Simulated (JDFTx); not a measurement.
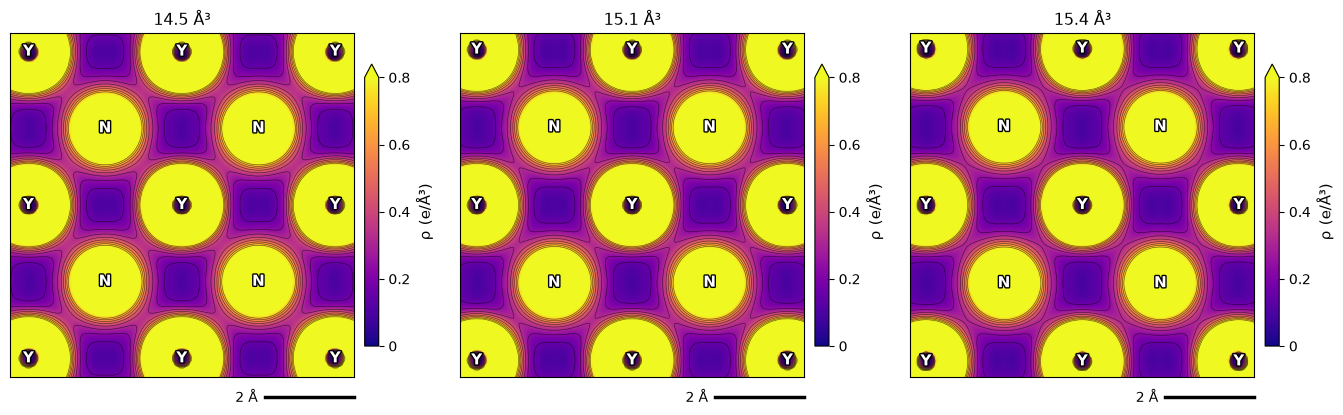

YN. The valence electron density of cells scaled evenly to different volumes (given per atom above each panel), on the (011) plane of each (indices in the axes of the cell below), at one length scale and on one colour scale.

All numbers below come from Kohn-Sham DFT of a periodic cell, PBEsol, PseudoDojo-SR-PBEsol-0.4.1-standard in JDFTx 1.7.0 (patched build).

The largest cell:

```yaml
crystal:
  lattice:
    - [0.00000, 2.48633, 2.48633]
    - [2.48633, 0.00000, 2.48633]
    - [2.48633, 2.48633, 0.00000]
  atoms:
    - { symbol: Y, position: [0.00000, 0.00000, 0.00000] }
    - { symbol: N, position: [0.50000, 0.50000, 0.50000] }
```

| volume (Å³/atom) | Y–N contact in the plane (Å) | ρ at its midpoint (e/Å³) | pressure (GPa) | 
| --- | --- | --- | --- |
| 14.50 | 2.438 | 0.347 | −2.1 | 
| 14.79 | 2.455 | ? | ? | 
| 15.08 | 2.471 | 0.326 | −8.0 | 
| 15.37 | 2.486 | 0.316 | −10.4 | 

Q: Estimate the missing row, and compare with the calculation.

A: Over the known rows ln ρ falls by 1.94 per Å of Y–N distance (a least-squares line), which gives 0.336 e/Å³ at 2.455 Å; the calculation gives 0.336 e/Å³. For the pressure, a straight line in volume between the neighbouring rows gives −5.0 GPa; the calculation gives −5.2.

Wall time of the runs with 2 atoms in the input: PBEsol equation of state (3 runs), 24 s each; PBEsol single point, 25 s. They ran on one thread of AMD EPYC 9R45 (Zen 5). Launch command: `jdftx -c 1 -i YN.in -o YN.out`. The times give a sense of scale, and aren't a controlled comparison. The hosts were shared, so the times are rough.
